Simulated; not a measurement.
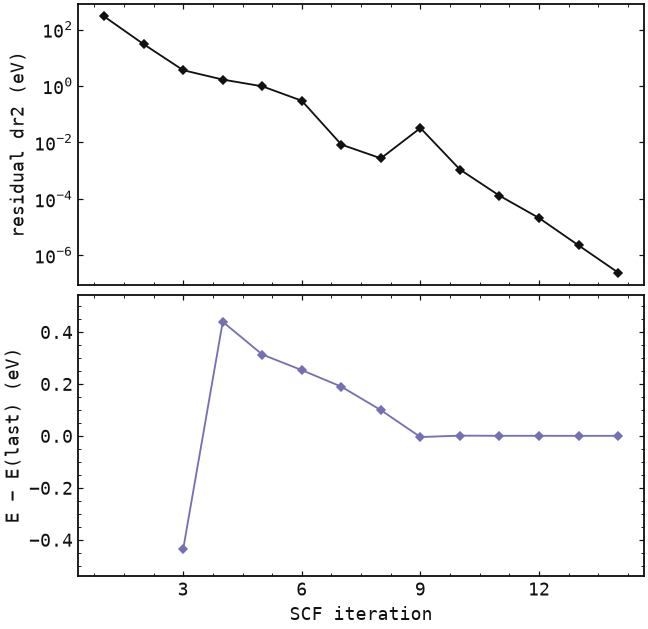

The plot shows the SCF iterations of a calculation: density residual dr2, Harris–Foulkes energy less its last value. The first two energies lie far off the scale and aren't drawn.

MnAu₄ (5 atoms in the cell), run with an electronic-structure code.

```
crystal:
  lattice:
    - [-3.2832883214, 3.2832883214, 2.0082827317]
    - [3.2832883214, -3.2832883214, 2.0082827317]
    - [3.2832883214, 3.2832883214, -2.0082827317]
  atoms:
    - { symbol: Au, position: [0.3985477206, 0.7947672137, 0.1933149343] }
    - { symbol: Au, position: [0.2052327863, 0.3985477206, 0.6037805069] }
    - { symbol: Au, position: [0.7947672137, 0.6014522794, 0.3962194931] }
    - { symbol: Au, position: [0.6014522794, 0.2052327863, 0.8066850657] }
    - { symbol: Mn, position: [0.0, 0.0, 0.0], spin: 3.5, spin_axis: [0, 0, 1] }
basis:
  ecutwfc: 420
  ecutrho_ratio: 4
kpoints:
  mp_grid: { grid: [8, 8, 8] }
hamiltonian:
  xc: revpbe
  pseudopotentials: { kind: paw_fr }
scf:
  occupations: { method: cold, width: 0.2 }
output:
  forces: true
  stress: true
magnetization:
  noncollinear: true
  spin_orbit: true
```

Run as:
```bash
dft run input.yaml --threads 4 --pin off --max-ram 7168MiB --backend cpu --events-out ev --progress --plain --runs-dir out
```

**Did the calculation converge?**

It was still iterating, at step 14, when the time limit ended it. The residual is still falling at the last step (down to 2.4 × 10⁻⁷). The program keeps the magnetisation out of the quasi-Newton mixer until iteration 7 and then restarts the mixer with it.

Time and hardware: the run behind this (5 atoms in its input) was stopped at its time limit after 1.7 min of wall time on 4 threads of Arm Neoverse V1, with a peak memory of 1.7 GiB. The host was shared, so the time is rough. The program was a development build.
